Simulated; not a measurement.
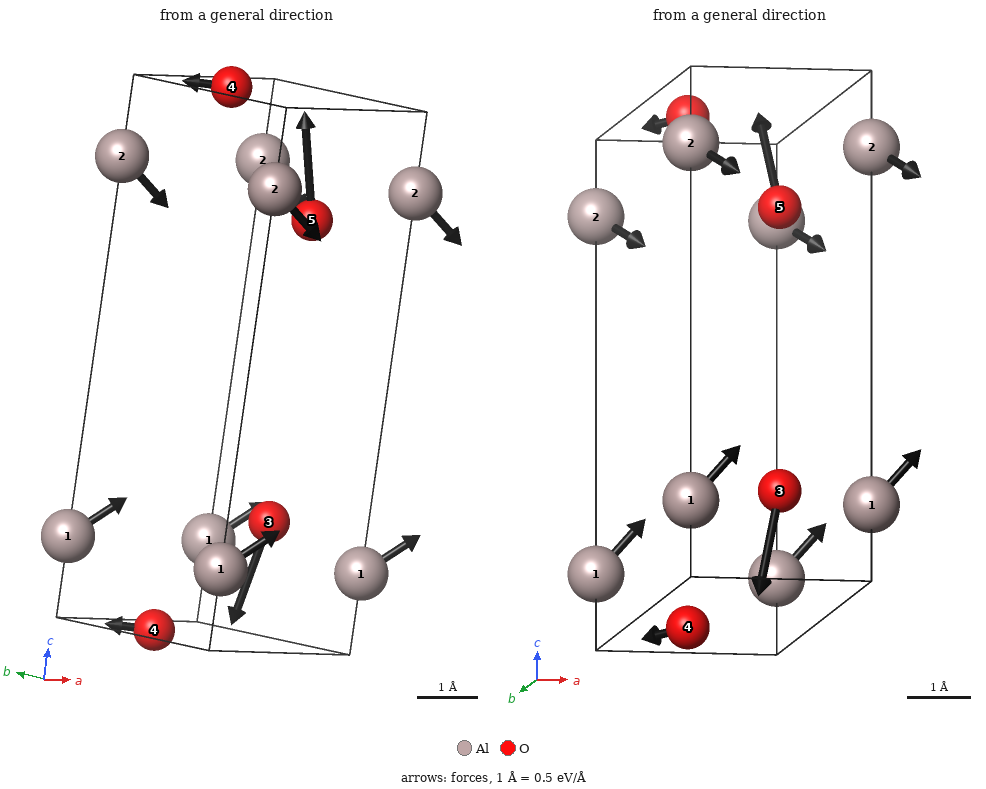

An orthographic spheres-only view of the structure, from two general directions. The parallelepiped is the cell (the run's own, in a reduced setting). The arrows are the computed forces on the atoms.

System: Al2O3. Calculation details: DFT LDA, scalar-relativistic, plane waves, PAW; cutoff 420 eV, k-points about 0.21 Å⁻¹ apart, Gaussian smearing of 0.05 eV, no spin polarisation.

> Do the forces show a relaxed structure?

No. The atoms still feel forces of up to about 0.77 eV/Å, far above a usual threshold of 0.01 to 0.03 eV/Å.

> Where is the maximum force, and how large is it?

O3 and O5, about 0.77 eV/Å.

> On average, how strongly is each element pushed?

Mean magnitudes: about Al 0.38 eV/Å, O 0.6 eV/Å.

Its origin is a structure listed in the Materials Project. The cell was then strained or its atoms displaced on purpose. A calculation with the program used it as input.

The LDA single point behind this (5 atoms in its input) took 29 s (wall time) on one thread of Intel Xeon at 2.5 GHz (Skylake/Cascade Lake), with a peak memory of 0.44 GiB. The host was shared with other jobs. The program was a development build.
